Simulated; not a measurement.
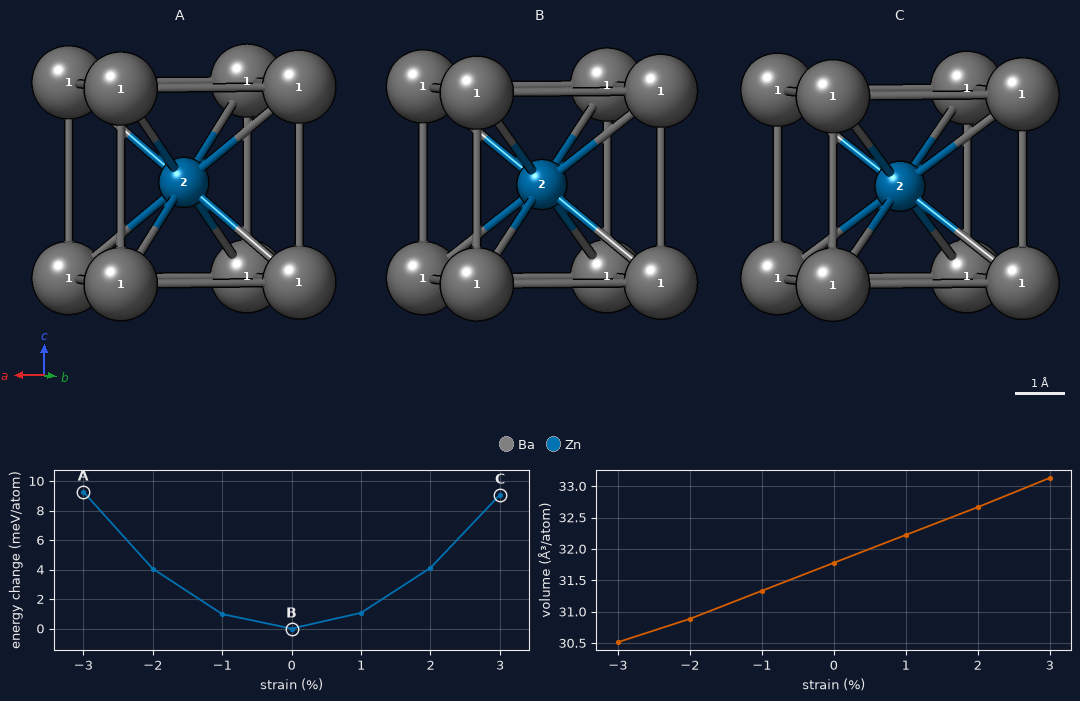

Members of a series of calculations on crystalline BaZn (set up in Pm-3m), marked on the first curve. The picture is a ball-and-stick view of the cell of the calculation, seen from a free direction.

All numbers below come from DFT PBEsol, scalar-relativistic, plane waves, PAW. (plane-wave cutoff 420 eV; k-point mesh 10 × 10 × 10; occupations gaussian; smearing width 0.1 eV; no spin polarisation)

> Describe the series.

Biaxial strain in the a–b plane, c and atoms relaxed. A (strain −3.0 %): energy change 9.3 meV/atom, volume 30.51 Å³ per atom. B (strain 0.0 %): energy change 0.0 meV/atom, volume 31.78 Å³ per atom. C (strain 3.0 %): energy change 9.1 meV/atom, volume 33.13 Å³ per atom. The rest compares A with C. Cell: a = b 3.871 → 4.110 Å (+6.2 %), c 4.073 → 3.922 Å (−3.7 %). Volume +8.6 %. Among the bonded contacts that change: Ba–Ba 3.871 → 4.110 Å, Ba–Ba 4.073 → 3.922 Å, Ba–Zn 3.412 → 3.506 Å.

Wall-clock times with 2 atoms in the input, where recorded: PBEsol single point, 3.4 s; PBEsol cell relaxation (6 runs), 8.7 to 16 s each. They ran on one thread (processor not recorded). The times give a sense of scale, and aren't a controlled comparison. The program was a development build.
